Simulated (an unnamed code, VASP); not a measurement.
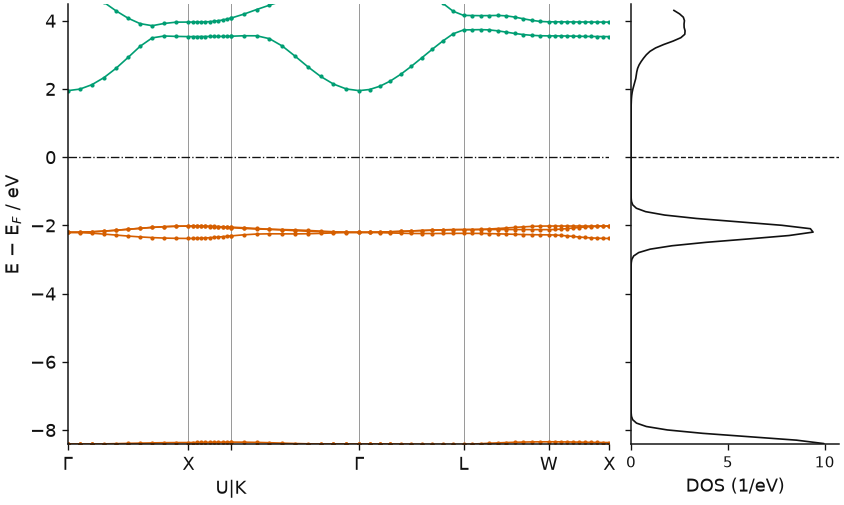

Band structure and density of states. Energies are counted from the Fermi level. The DOS curve is built from the levels of the k mesh with Gaussians 0.55 eV wide, which also blur the band edges; ripples of that width can come from the mesh.

### Which of these calculations gave it?
A. zincblende CsBr, space group F-43m, 2 atoms in the primitive cell, relaxed with r2SCAN (cubic a = 8.184 Å); PBE
B. CsCl-type KCl, space group Pm-3m (No. 221), 2 atoms in the cell (cubic a = 3.839 Å); PBE0
C. HfO₂, space group Pca2_1, 12 atoms in the cell (a = 5.22 Å, b = 5.00 Å, c = 5.03 Å, α = 90.00°, β = 90.00°, γ = 90.00°); r2SCAN
D. wurtzite CdS, space group P6_3mc (No. 186), 4 atoms in the cell (a = 4.150 Å, c = 6.737 Å (hexagonal axes)); r2SCAN

A. The bands leave a gap. The gap along this path is 3.97 eV and indirect, from the valence-band top at W to the conduction-band bottom at Γ; the smallest direct gap is 4.15 eV, at Γ. The top valence level at W is a single band, not degenerate (spin aside). The next level lies only 0.11 eV lower. The top valence band spans 0.2 eV and the lowest conduction band 1.8 eV; the flat valence band points to heavy, poorly mobile holes. A face-centred cubic lattice: the path Γ–X–U|K–Γ–L–W–X runs through the special points of its Brillouin zone.

Method: PBE, unnamed-code PAW set, no spin polarisation, no spin-orbit coupling, 6×6×6 k mesh, 420 eV cutoff (unnamed code).

Spin-orbit coupling is left out, which matters for Cs and Br. LDA, GGA and most meta-GGA functionals understate gaps. The usual form of CsBr is CsCl-type.

Wall times: PBE band structure in the unnamed code (2 atoms), 3.5 s on 2 threads of Arm Neoverse V1; r2SCAN band structure in the unnamed code (2 runs, 4 to 12 atoms), 23 s to 1.7 min each on 2 to 4 threads of Arm Neoverse V2. The hosts were shared with other jobs. The unnamed code was a development build.
